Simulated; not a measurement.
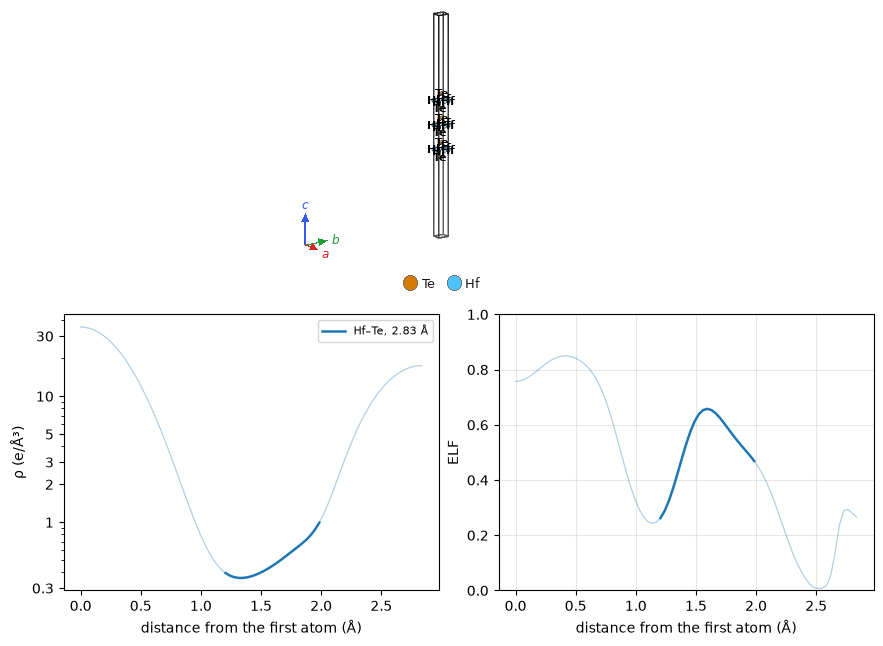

Figure 1: HfTe2 (slab). Valence charge density (pseudo) and ELF along straight lines between neighbouring atoms. Thin, pale parts lie inside the atomic spheres. The structure is drawn too.

Theory: DFT LDA, scalar-relativistic, plane waves, PAW.

The density is the valence pseudo-density of a PAW calculation; it isn't the true density close to the nuclei.

```xyz
9
Lattice="3.8355 0.0000 0.0000 -1.9177 3.3216 0.0000 0.0000 0.0000 59.4425" Properties=species:S:1:pos:R:3 pbc="T T T"
Te    1.9177    1.1072   21.4070
Hf    0.0000    0.0000   23.1855
Te    0.0000    2.2144   24.9557
Te    1.9177    1.1072   27.9469
Hf    0.0000    0.0000   29.7212
Te    0.0000    2.2144   31.4956
Te    1.9177    1.1072   34.4867
Hf    0.0000    0.0000   36.2569
Te    0.0000    2.2144   38.0355
```

**What can be read from the curves?**

Hf–Te (2.83 Å): ρ is about 0.37 e/Å³ halfway; the ELF peaks at about 0.65 in the valence shell of Te, 1.2 Å from its nucleus, and is about 0.55 at the midpoint.

Time and hardware: the LDA cell relaxation behind this (9 atoms in its input) took 5 min of wall time on 4 threads of Arm Neoverse V1, with a peak memory of 2.5 GiB. The host was shared, and the program was a development build.
